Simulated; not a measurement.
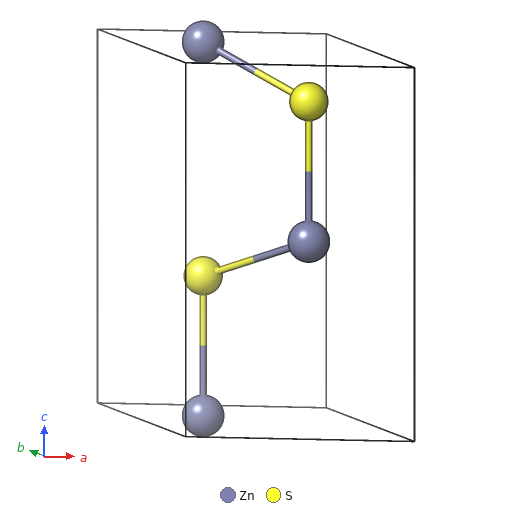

System: ZnS, space group P6_3mc (No. 186). The picture shows the conventional cell.

Structure:
```cif
data_structure
_symmetry_space_group_name_H-M 'P 1'
_symmetry_Int_Tables_number 1
_cell_length_a 3.8441
_cell_length_b 3.8441
_cell_length_c 6.3046
_cell_angle_alpha 90.000
_cell_angle_beta 90.000
_cell_angle_gamma 119.999
_cell_volume 80.68
loop_
_atom_site_label
_atom_site_type_symbol
_atom_site_fract_x
_atom_site_fract_y
_atom_site_fract_z
_atom_site_occupancy
Zn1 Zn 0.33333 0.66667 0.00030 1
Zn2 Zn 0.66667 0.33333 0.50030 1
S1 S 0.33333 0.66667 0.37470 1
S2 S 0.66667 0.33333 0.87470 1
```

One of the inputs:
```
crystal:
  lattice:
    - [3.7617566055, 0.0, 0.0]
    - [-1.8808783027, 3.2577767833, 0.0]
    - [0.0, 0.0, 6.1737485204]
  atoms:
    - { symbol: Zn, position: [0.3333333333, 0.6666666667, 0.0003761282] }
    - { symbol: Zn, position: [0.6666666667, 0.3333333333, 0.5003761282] }
    - { symbol: S, position: [0.3333333333, 0.6666666667, 0.3746238718] }
    - { symbol: S, position: [0.6666666667, 0.3333333333, 0.8746238718] }
basis:
  ecutwfc: 420
kpoints:
  mp_grid: { grid: [12, 12, 6] }
hamiltonian:
  xc: pbe
scf:
  occupations: { method: gaussian, width: 0.02 }
output:
  forces: true
  stress: true
  eigenvalues: true
relax:
  adjacent_minimum: "off"
  f_tol: 0.008
  max_steps: 50
  cell: { stress_tol: 0.08, p_target: 5.0 }
```

Run as:
```bash
dft run input.yaml --threads 1 --pin off --max-ram 2560MiB --backend cpu --events-out ev --progress --plain --runs-dir out
```

Computed with an electronic-structure code: volume, enthalpy and cell of a crystal along a series of hydrostatic pressures at zero temperature, keeping its symmetry; changes are against the given cell; the k mesh follows the cell and the gap; plane waves with PAW datasets, Γ-centred k mesh. Level: PBE, no spin polarisation.

- wave cutoff: 420 eV
- occupations: Gaussian
- k mesh at zero pressure: 12×12×6
- smearing width at zero pressure: 0.02 eV

Predict the volume change and band gap against applied pressure. The applied pressure takes the values −2, 0, 2, 5, 10, 20, 40 GPa.

The volume change falls from 3.21 % at applied pressure −2 GPa to −25.88 % at 40 GPa. The band gap stays open and runs from 1.945 eV at applied pressure −2 GPa to 2.904 eV at 40 GPa, with its largest value, 2.912 eV, at 20 GPa.

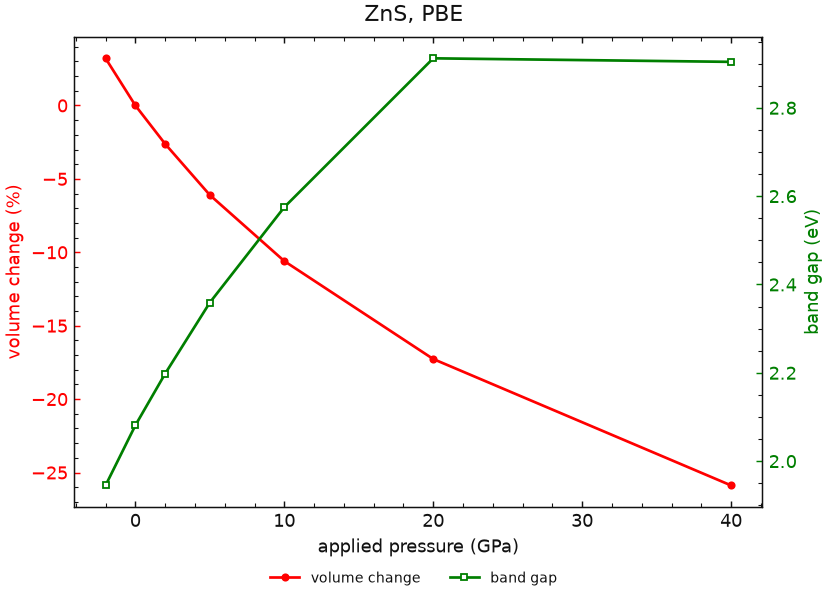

Cost: 7 timed runs behind this (inputs of 4 atoms) took 18 to 37 s of wall time each (median 27 s), on one thread of Arm Neoverse V2 or Intel Xeon 6975P-C (Granite Rapids). For example: PBE cell relaxation, 35 s. The hosts were shared, and the program was a development build.
